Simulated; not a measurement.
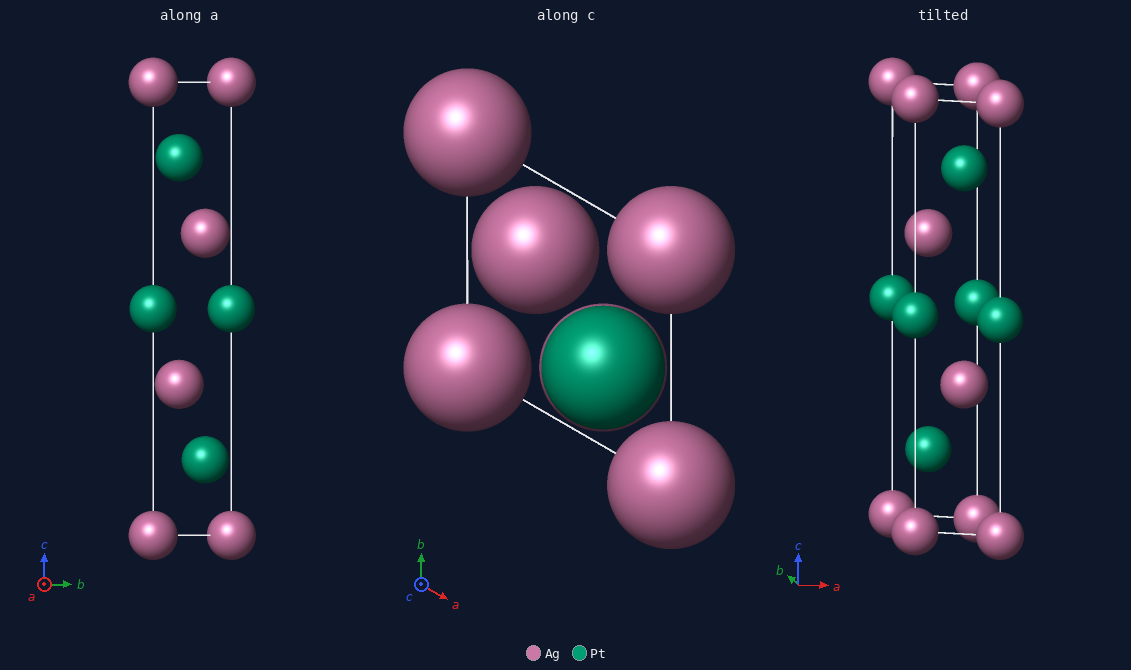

Spheres-only model, viewed along the a axis, along the c axis and slightly off an axis. One conventional unit cell is framed, with atoms on its boundary repeated.

> Find the formula by counting the atoms in the cell.

AgPt. The cell holds 3 Ag, 3 Pt, counting shared atoms by their share.

> What lattice type does the structure have?

Rhombohedral (trigonal R) lattice; the crystal system is trigonal.

> Determine the space group.

R-3m (No. 166), with Ag on 3a and Pt on 3b.

Origin of the cell: a structure listed in the Materials Project. The cell was then strained or its atoms displaced on purpose. A calculation with the program used it as input.

At this level of theory the cell isn't at rest (stretched, at -8 GPa), so its distances can differ from those at equilibrium, the more so the softer the solid.

The PBE single point behind this (2 atoms in its input) needed 61 s on one thread (processor not recorded). The command was `dft run input.yaml --threads 1 --pin off --max-ram 1331MiB --backend cpu --events-out ev --progress --plain --runs-dir out`. The program was a development build.
